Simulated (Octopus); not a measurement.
# Pt (Fm-3m) in Octopus: equation of state, part 2 of 2

Octopus 16.4.

### 7 Equation of state, PBE, 14.18 Å³/atom (volume scaled by 0.94)

Contents of inp:

```
CalculationMode = gs
UnitsOutput = eV_Angstrom
PeriodicDimensions = 3
ExperimentalFeatures = yes
PseudopotentialSet = pseudodojo_pbe
%LatticeParameters
 1*angstrom | 1*angstrom | 1*angstrom
%
%LatticeVectors
 0 | 1.9208704006 | 1.9208704006
 1.9208704006 | 0 | 1.9208704006
 1.9208704006 | 1.9208704006 | 0
%
%ReducedCoordinates
 "Pt" | 0 | 0 | 0
%
%Spacing
 0.12935814*angstrom | 0.12935814*angstrom | 0.12935814*angstrom
%
DerivativesOrder = 8
%KPointsGrid
 12 | 12 | 12
%
KPointsUseSymmetries = yes
XCFunctional = gga_x_pbe + gga_c_pbe
SmearingFunction = fermi_dirac
Smearing = 0.05*eV
ExtraStates = 7
Eigensolver = chebyshev_filter
ConvRelDens = 3e-7
MaximumIter = 120
```

Potentials or basis: pseudodojo_pbe (PseudoDojo 0.5, PBE).

Run with:

```bash
$ OMP_NUM_THREADS=1 octopus > out.log
```

out.log:

```text
Running octopus

Version                : 16.4
Optional libraries     :

************************** Calculation Mode **************************
Input: [CalculationMode = gs]
**********************************************************************

Input: [SpinComponents = unpolarized]

******************************* Space ********************************
Octopus will run in 3 dimension(s).
Octopus will treat the system as periodic in 3 dimension(s).
**********************************************************************

Input: [AllElectronType = no]
Input: [PseudopotentialSet = pseudodojo_pbe]
Reading Coordinates from ReducedCoordinates block

****************************** Species *******************************
  Species 'Pt'
    type             : pseudopotential
    file             : 'Pt.upf'
    file format      : UPF2
    valence charge   : 18.0
    atomic number    :  78
    form on file     : kleinman-bylander
    lmax             : 3
    llocal           : -1
    projectors per l : 2
    total projectors : 8
    application form : kleinman-bylander
    orbitals         : 10
    bound orbitals   : 10

**********************************************************************

***************************** Symmetries *****************************
Space group No.  225
International: Fm-3m
Schoenflies: Oh^5
Info: The system has    48 symmorphic symmetries that can be used.
  Index                Rotation matrix                      Fractional translations
    1 :     1   0   0     0   1   0     0   0   1      0.000000    0.000000    0.000000
    2 :    -1   0   0     0  -1   0     0   0  -1      0.000000    0.000000    0.000000
    3 :     1   0  -1     1   0   0     1  -1   0      0.000000    0.000000    0.000000
    4 :    -1   0   1    -1   0   0    -1   1   0      0.000000    0.000000    0.000000
    5 :     0   1  -1     1   0  -1     0   0  -1      0.000000    0.000000    0.000000
    6 :     0  -1   1    -1   0   1     0   0   1      0.000000    0.000000    0.000000
[... 40 lines left out ...]
   47 :     0   1  -1    -1   1   0     0   1   0      0.000000    0.000000    0.000000
   48 :     0  -1   1     1  -1   0     0  -1   0      0.000000    0.000000    0.000000
Info: The system also has     0 nonsymmorphic symmetries (not used for electrons).
**********************************************************************

Input: [CurvMethod = curv_affine]
Input: [DerivativesStencil = stencil_stargeneral]

****************************** Lattice *******************************
  Lattice Vectors [A]
    0.000000    1.920870    1.920870
    1.920870    0.000000    1.920870
    1.920870    1.920870    0.000000
  Cell volume =            14.1750 [A^3]
  Reciprocal-Lattice Vectors [A^-1]
   -1.635505    1.635505    1.635505
[... 209 lines left out ...]
   4   --   -38.250659       2.000000
   5   --     2.672180       2.000000
   6   --     9.933273       2.000000
   7   --     9.933363       2.000000
   8   --    10.160993       2.000000
   9   --    12.494471       2.000000
  10   --    12.494478       2.000000
[... 70 further k-points ...]
Fermi energy =    26.484459 eV
Generating random wavefunctions for states       11 and above
Orthogonalizing wavefunctions.
Info: Ground-state restart information will be written to 'restart/gs'.
Info: SCF using complex wavefunctions.
Info: Starting SCF iteration.

** Warning:
**   Symmetrization discrepancy ratio (scalar) =  5.15335E-02

*********************** SCF CYCLE ITER #    1 ************************
 etot  = -3.51511352E+03 abs_ev   =  8.59E+01 rel_ev   =  2.83E-01
 ediff =        1.29E+02 abs_dens =  9.58E-01 rel_dens =  5.32E-02
Matrix vector products: 1800
Converged eigenvectors: 0

#  State  KPoint  Eigenvalue [eV]  Occupation    Error
      1       1      -84.325200    2.000000   ( 7.0E-07)
      1       2      -84.322027    2.000000   ( 4.4E-06)
      1       3      -84.320970    2.000000   ( 6.1E-06)
      1       4      -84.317020    2.000000   ( 5.8E-06)
      1       5      -84.314130    2.000000   ( 5.8E-06)
      1       6      -84.313351    2.000000   ( 6.5E-06)
      1      10      -84.309412    2.000000   ( 1.0E-05)
      1       7      -84.307282    2.000000   ( 5.7E-06)
[... 23 lines left out ...]
     16      47       45.938184    0.000000   ( 1.4E-01)
     16      69       46.054714    0.000000   ( 1.6E-01)
     16      54       46.670610    0.000000   ( 1.8E-01)
     16      63       47.064393    0.000000   ( 1.5E-01)
     16      49       47.220636    0.000000   ( 1.7E-01)
     16       1       47.518870    0.000000   ( 1.3E-01)
     16      72       47.647997    0.000000   ( 1.8E-01)
     16      71       48.859976    0.000000   ( 1.5E-01)

Density of states:

------------------------%---------------------------------------------
------------------------%---------------------------------------------
------------------------%---------------------------------------------
------------------------%---------------------------------------------
------------------------%---------------------------------------------
------------------------%---------------------------------------------
------------------------%-----------------------%%--------------------
%-----------------------%----------------------%%%%%------------------
%-----------------------%----------------------%%%%%------%%-%%-%-%---
%-----------------------%---------------------%%%%%%%%%%%%%%%%%%%%%%--
                                                   ^

Fermi energy =    14.009315 eV

**********************************************************************

** Warning:
**   Symmetrization discrepancy ratio (scalar) =  5.14137E-02

*********************** SCF CYCLE ITER #    2 ************************
 etot  = -3.54022123E+03 abs_ev   =  1.15E+01 rel_ev   =  3.64E-02
 ediff =        9.23E-01 abs_dens =  2.70E-01 rel_dens =  1.50E-02
Matrix vector products: 1800
Converged eigenvectors: 0
[... 103 lines left out ...]
*********************** SCF CYCLE ITER #   11 ************************
 etot  = -3.55346216E+03 abs_ev   =  4.60E-05 rel_ev   =  1.43E-07
 ediff =        3.97E-06 abs_dens =  1.22E-06 rel_dens =  6.75E-08
Matrix vector products: 1800
Converged eigenvectors: 623

#  State  KPoint  Eigenvalue [eV]  Occupation    Error
      1       1      -85.857651    2.000000   ( 8.4E-09)
      1       2      -85.854652    2.000000   ( 8.7E-09)
      1       3      -85.853653    2.000000   ( 8.9E-09)
      1       4      -85.849921    2.000000   ( 8.9E-09)
      1       5      -85.847189    2.000000   ( 9.1E-09)
      1       6      -85.846453    2.000000   ( 9.1E-09)
      1      10      -85.842729    2.000000   ( 6.0E-09)
      1       7      -85.840717    2.000000   ( 9.1E-09)
[... 23 lines left out ...]
     16      33       42.724949    0.000000   ( 4.3E-02)
     16      50       42.897266    0.000000   ( 3.0E-02)
     16       3       43.260095    0.000000   ( 1.3E-02)
     16      47       43.400861    0.000000   ( 4.7E-02)
     16      59       43.502163    0.000000   ( 6.1E-02)
     16      57       43.648407    0.000000   ( 5.8E-02)
     16       2       43.817076    0.000000   ( 3.5E-02)
     16       1       46.196094    0.000000   ( 3.4E-02)

Density of states:

------------------------%---------------------------------------------
------------------------%---------------------------------------------
------------------------%---------------------------------------------
------------------------%---------------------------------------------
------------------------%---------------------------------------------
------------------------%---------------------------------------------
------------------------%------------------------%%%------------------
%-----------------------%-----------------------%%%%------------------
%-----------------------%-----------------------%%%%%------%%%%%-%%%--
%-----------------------%-----------------------%%%%%%%%%%%%%%%%%%%%--
                                                    ^

Fermi energy =    13.039421 eV

**********************************************************************

Info: SCF converged in   11 iterations

** Warning:
**   Some of the states are not fully converged!

Info: Number of matrix-vector products:      19800
Info: Finished writing information to 'restart/gs'.

Octopus emitted 14 warnings.
```

Wall time 4.3 min (1 thread of Arm Neoverse V1, shared host); peak memory 0.84 GiB.

Results:

```yaml
Free_energy: -3553.4769 eV
Band_gap_on_the_k_mesh: none (metal or under the smearing width)
```

### 8 Equation of state, PBE, 15.98 Å³/atom (volume scaled by 1.06)

Changes to inp since step 7:

```diff
@@ -9,5 +9,5 @@
 %LatticeVectors
- 0 | 1.9208704006 | 1.9208704006
- 1.9208704006 | 0 | 1.9208704006
- 1.9208704006 | 1.9208704006 | 0
+ 0 | 1.9993587835 | 1.9993587835
+ 1.9993587835 | 0 | 1.9993587835
+ 1.9993587835 | 1.9993587835 | 0
 %
@@ -17,3 +17,3 @@
 %Spacing
- 0.12935814*angstrom | 0.12935814*angstrom | 0.12935814*angstrom
+ 0.13464382*angstrom | 0.13464382*angstrom | 0.13464382*angstrom
 %
@@ -31 +31,6 @@
 MaximumIter = 120
+%Output
+ density | cube
+ elf | cube
+ potential | cube
+%
```

Run with:

```bash
$ OMP_NUM_THREADS=1 octopus > out.log
```

Run time: 4.1 min. Hardware: 1 thread of Arm Neoverse V1, shared host; peak memory 0.83 GiB.

It converged, with:

| Quantity | Value |
| --- | --- |
| Free energy | -3553.6109 eV |
| Band gap on the k mesh | none (metal or under the smearing width) |

### 9 Equation of state, PBE

Potentials or basis: pseudodojo_pbe (PseudoDojo 0.5, PBE).

This step only gathers the single runs of the series.

Results:

```
Equilibrium volume                      : 15.69 Å³/atom
Bulk modulus                            : 249 GPa
Pressure derivative of the bulk modulus : 4.6
```

Energy against volume, from the lowest point:
```
volume (Å³/atom)  energy (meV/atom)
          14.175             138.09
          14.477              85.05
          14.778              46.46
          15.080              19.85
          15.381               4.93
          15.683               0.00
          15.985               4.08
```

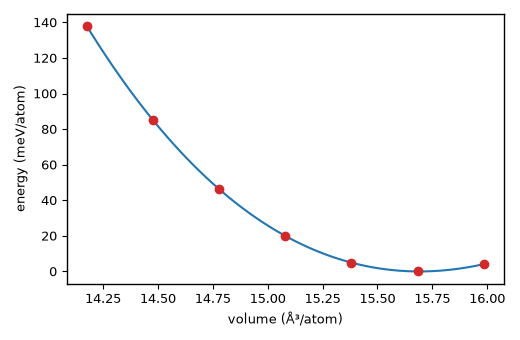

E(V) and its fit.

Caveat: the number of grid points is fixed, so the spacing changes with the cell, which shifts volumes and moduli.
